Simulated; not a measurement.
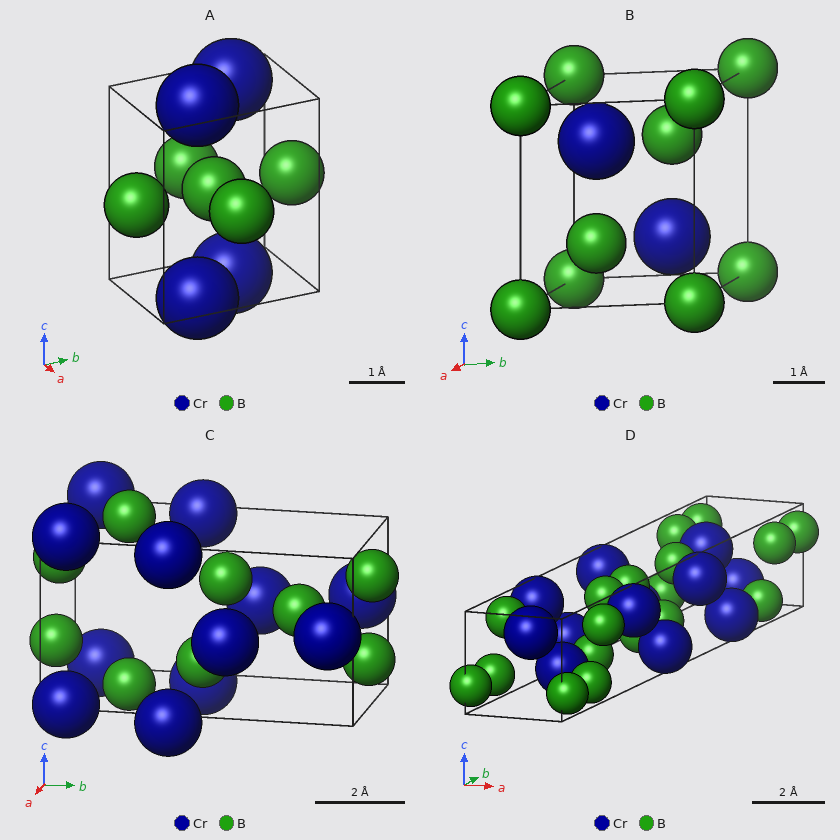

Four structures of Cr2B3, each relaxed to rest (conventional cells in solid outline, small ones repeated, each panel with its own scale). Method: DFT PBE, scalar-relativistic, plane waves, PAW, without spin polarisation (spin-restricted runs, not always the ground states).

**Name the structure in each panel.**

A: 5 atoms a cell on a primitive hexagonal lattice, P6/mmm; B: 5 atoms a cell on a primitive hexagonal lattice, P-3m1; C: 10 atoms a cell on a primitive orthorhombic lattice, Pmc2_1; D: 20 atoms a cell on a base-centred orthorhombic lattice, Cmcm.

**Rank them by energy, lowest first.**

D, then C (+676 meV/atom), A (+692 meV/atom) and B (+711 meV/atom), energies at zero smearing.

**Collect the results in a table.**

| panel | structure | E − E(lowest) (meV/atom) | volume (Å³/atom) | gap (eV) |
| --- | --- | --- | --- | --- |
| D | Cmcm | 0 | 7.8 | metal |
| C | Pmc2_1 | 676 | 10.1 | metal |
| A | P6/mmm | 692 | 10.0 | metal |
| B | P-3m1 | 711 | 8.8 | metal |

Some of these may be structure types tried for this composition rather than known phases, and the most stable form need not be among them. Gaps are taken on the k-mesh, the band path or extra points of each run.

Run times: 4 timed runs behind this (PBE cell relaxation; inputs of 5 to 10 atoms) needed 37 s to 5 min of wall time each, on 1 to 4 threads of various Arm Neoverse and Intel Xeon processors. Launch command of the longest: `dft run input.yaml --threads 1 --pin off --max-ram 2560MiB --backend cpu --events-out ev --progress --plain --runs-dir out`. The hosts were shared with other jobs. The program was a development build.
